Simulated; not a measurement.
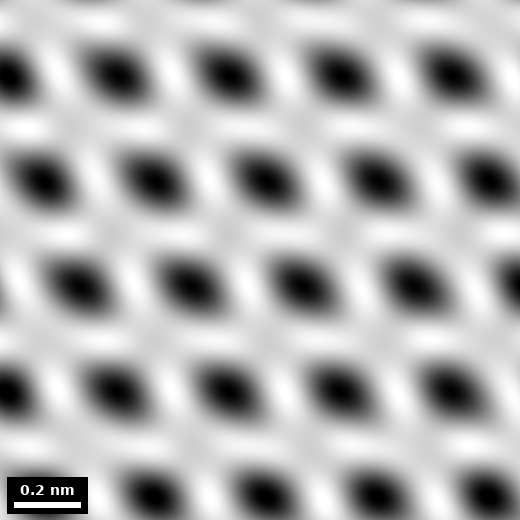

Phase-contrast TEM-like image of PrH$_{2}$ (Fm-3m, No. 225) along [110]. Simulated in the weak-phase-object approximation with neutral-atom potentials: 300 kV, Cs = 0.60 mm, defocus −412 Å (negative is underfocus), defocus spread 20 Å, aperture 0.58 1/Å. Atomic positions: the input geometry of a calculation.

Do the atom columns appear dark or bright, and why?

Dark. With positive Cs and underfocus sin χ is negative over the pass band, so the strongest columns (Pr) come out darker than the background.

What point resolution do these settings give, and which lattice spacings pass?

About 1.7 Å (0.66 |Cs|^(1/4) λ^(3/4) with λ = 0.0197 Å). The spacings that carry visible contrast are {111} at 3.19 Å, {200} at 2.76 Å, {220} at 1.95 Å. Columns 1.38 Å apart are closer than that and merge.

Cost: the calculation behind this (6 atoms in its input) took 8 s on 2 threads (processor not recorded). The program was a development build.
